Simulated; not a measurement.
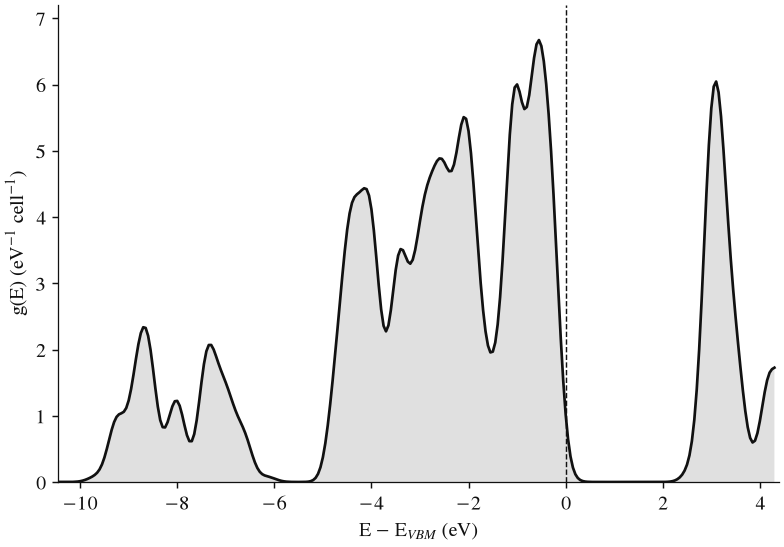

Density of states. Energies are counted from the top of the valence band. The curve is built from the levels of the k mesh with Gaussians 0.4 eV wide, which also blur the band edges.

The input:

```
crystal:
  lattice:
    - [-2.9790482689, 2.9790482689, 4.7701152514]
    - [2.9790482689, -2.9790482689, 4.7701152514]
    - [2.9790482689, 2.9790482689, -4.7701152514]
  atoms:
    - { symbol: Ge, position: [0.75, 0.25, 0.5] }
    - { symbol: Ge, position: [0.0, 0.0, 0.0] }
    - { symbol: Se, position: [0.638641003, 0.625, 0.513641003] }
    - { symbol: Se, position: [0.375, 0.888641003, 0.013641003] }
    - { symbol: Se, position: [0.875, 0.361358997, 0.986358997] }
    - { symbol: Se, position: [0.111358997, 0.125, 0.486358997] }
kpoints:
  mp_grid: { grid: [4, 4, 4] }
hamiltonian:
  xc: hse06
scf:
  occupations: { method: fixed }
  n_extra_bands: 5
output:
  forces: true
  stress: true
  eigenvalues: true
```

Command:
```bash
dft run input.yaml --threads 4 --pin off --max-ram 4608MiB --backend cpu --events-out ev --progress --plain --runs-dir out
```

Metal or insulator, going by the density of states?

Answer. There is a gap; over the k points computed it is 2.58 eV (indirect; the smallest direct gap is 2.77 eV).

How wide is the upper valence band?

Answer. The upper group of valence states starts about 4.8 eV under the valence-band top, with a gap beneath it; it holds about 20 electrons a cell.

Where is the tallest peak of the filled states in the window?

Answer. Within the window shown, the tallest peak of the filled states lies 0.5 eV under the valence-band top, at about 6.7 states per eV and cell.

The HSE06 single point behind this (6 atoms in its input) took 2.1 min (wall time) on 4 threads of Arm Neoverse N1. The host was shared, and the program was a development build.
